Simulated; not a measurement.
BaAg₂SnS₄ (space group I222, No. 23). Coordinates: the geometry relaxed (final pressure about 2.4 GPa) with DFT, PAW plane waves, pbe.

Space group I222 (No. 23). a = 6.823 Å, b = 7.095 Å, c = 8.081 Å, α = 90.00°, β = 90.00°, γ = 90.00°

| atom | site | symmetry | x | y | z |
| --- | --- | --- | --- | --- | --- |
| Ba | 2a | 222 | 0.0000 | 0.0000 | 0.0000 |
| Sn | 2c | 222 | 0.0000 | 0.0000 | 0.5000 |
| Ag | 4j | ..2 | 0.5000 | 0.0000 | 0.6910 |
| S | 8k | 1 | 0.2036 | 0.1974 | 0.3276 |

Bonds are taken as Ag–S below 3.1 Å and S–Sn below 2.7 Å; Ba is left out of the net, as the electropositive filling of the structure. The graph is simplified in the usual way: terminal and isolated atoms are pruned, two-connected atoms become edges.

What net does this leave?

The result is a trinodal (3,4,4)-connected, three-periodic net: S is a 3-connected node; Sn is a 4-connected node; Ag is a 4-connected node, in the ratio 4:1:2. It is a single net, without interpenetration.

```csv
node,links,point symbol,coordination sequence
S,3,6³,3 9 15 33
Sn,4,6²·8⁴,4 8 20 28
Ag,4,6⁴·8²,4 8 20 30
```

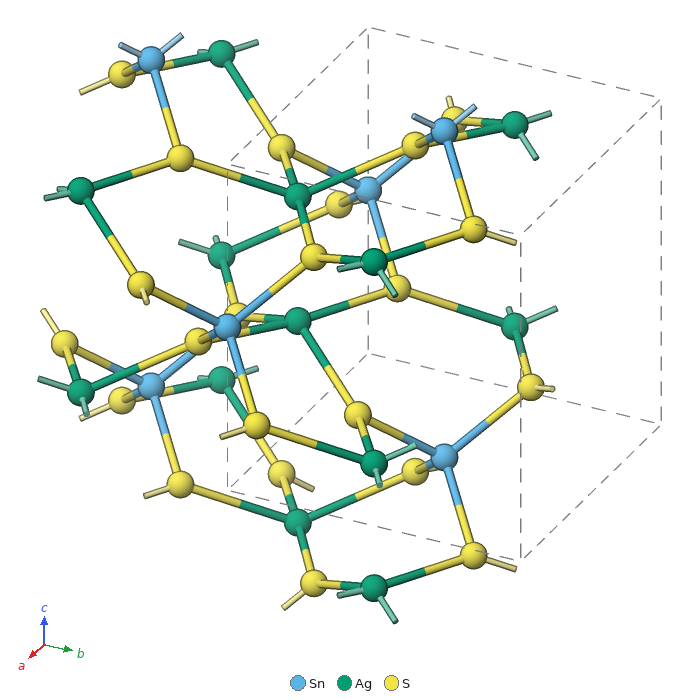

Nodes are coloured by topological kind. Short stubs are edges that leave the cut-out.

The run behind this (8 atoms in its input) took 61 s of wall time on 2 threads of Intel Xeon 6975P-C (Granite Rapids). Command: `dft run input.yaml --threads 2 --pin off --max-ram 3584MiB --backend cpu --events-out ev --progress --plain --runs-dir out`. The host was shared, so the time is rough. The program was a development build.
